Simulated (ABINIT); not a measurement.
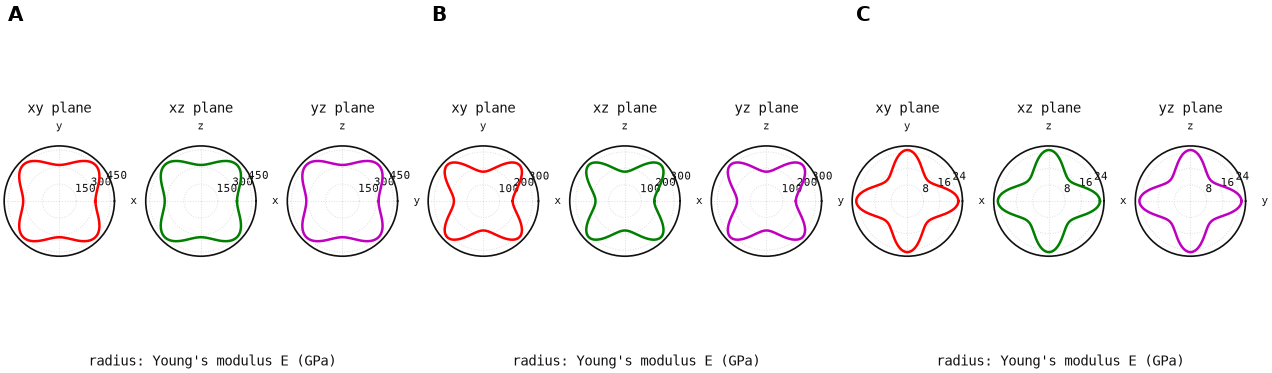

Each panel shows the Young's modulus as a function of direction in the xy, xz and yz planes for one of these solids: AlN, F-43m (No. 216), 10.7 Å³/atom; CsBr, Pm-3m (No. 221), 42.4 Å³/atom; SiC, F-43m (No. 216), 10.5 Å³/atom.

Method: plane-wave DFT, no spin polarisation; elastic constants in Voigt order on the axes of the given cell (ABINIT 10.8.3). Level: PBE.

Which panel belongs to which solid?

Answer. A is SiC (E along x, y, z: 319, 319, 319 GPa); B is AlN (E along x, y, z: 179, 179, 179 GPa); C is CsBr (E along x, y, z: 25.1, 25.1, 25.1 GPa).

Run times: 3 timed runs behind this (PBE elastic-constant; inputs of 2 atoms) took 2.8 to 10 min of wall time each, on one thread of Intel Xeon Platinum 8375C (Ice Lake) or Intel Xeon at 2.7 GHz. The hosts were shared with other jobs.
